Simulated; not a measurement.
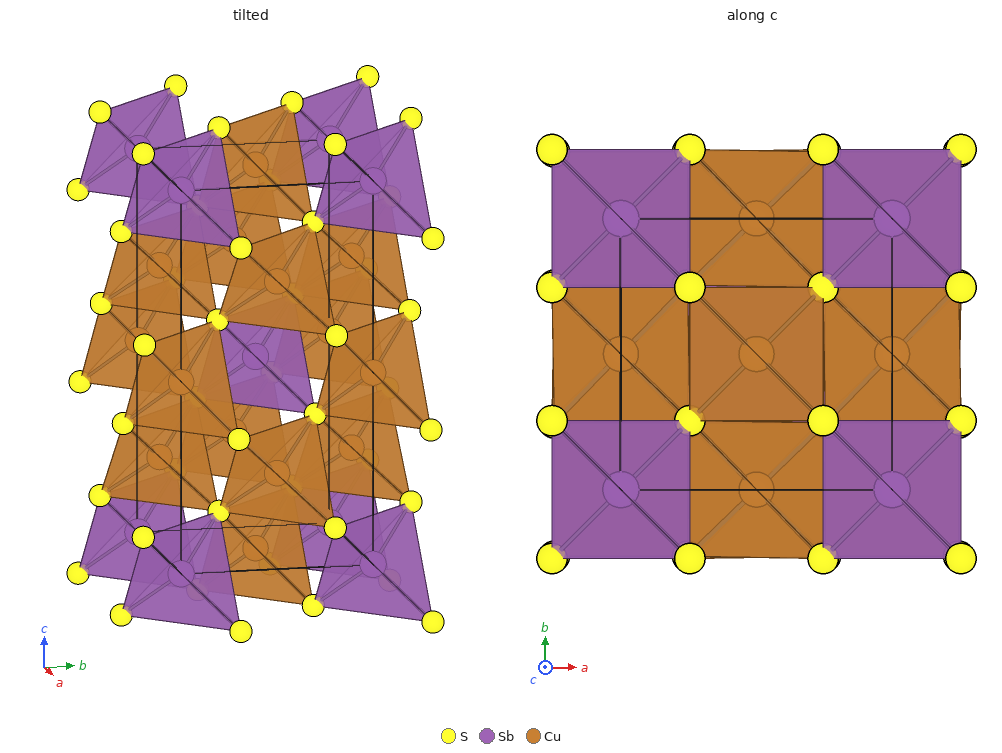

View slightly off an axis and along the c axis, drawn as a polyhedral model. The conventional unit cell is drawn as a box. Some neighbours outside the box are added. Cell: a = 5.41 Å, b = 5.41 Å, c = 10.80 Å, α = 90.00°, β = 90.00°, γ = 90.00°.

Provenance: a structure as deposited in the Crystallography Open Database, scaled to 101.0 % of the listed volume; not relaxed. It was run through an electronic-structure code as a DFT input.

Q: Characterise what is shown.

A: The material is Cu3SbS4. Space group: I-42m (No. 121). Lattice: body-centred tetragonal. The cell has 16 atoms, namely 6 Cu, 2 Sb, 8 S. The polyhedra are CuS4 tetrahedra and SbS4 tetrahedra; they share corners. The neighbours of S are three Cu and one Sb in a tetrahedral arrangement (about 2.3 Å to Cu, 2.4 Å to Sb). Sb is linked to four S in a tetrahedral arrangement at about 2.4 Å. Cu is coordinated by four S in a tetrahedral arrangement at about 2.3 Å. The bonds build a three-dimensional framework.

Results below were computed with DFT, PAW plane waves, r2SCAN+U; the settings were a 500 eV plane-wave basis, k-points about 0.23 Å⁻¹ apart, cold smearing of 0.02 eV, U = 4.43 eV and J = 0.80 eV on Cu d, no spin polarisation.

Q: What is the electronic character?

A: A semiconductor at this level, with a gap of 0.42 eV on the k-mesh.

Q: What net charge does each kind of atom have (Bader)?

A: Cu +0.51 e; Sb +1.57 e; S -0.77 e.

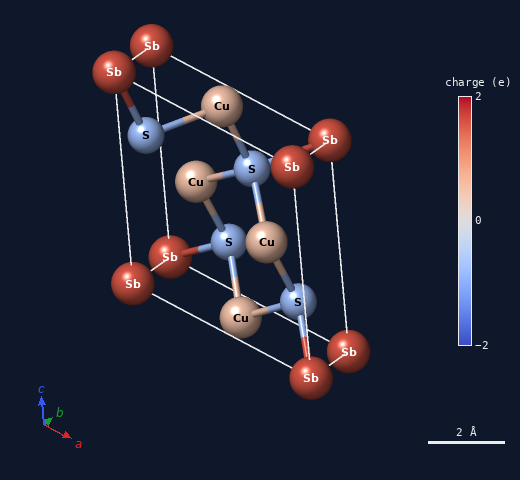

The atoms coloured by those charges. The run's cell of 8 atoms is drawn in a reduced setting, so axes and origin can differ from the first picture.

Q: Is the structure relaxed at this level of theory?

A: No. The largest force is 0.12 eV/Å, on S. The pressure is -0.6 GPa, so the cell would contract.

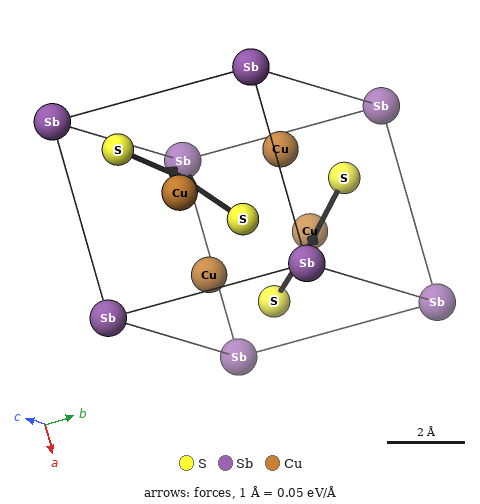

The forces as arrows. The run's cell of 8 atoms is drawn in a reduced setting, so axes and origin can differ from the first picture.

The run behind this (8 atoms in its input) took 4.3 min of wall time on one thread (processor not recorded). The program was a development build.
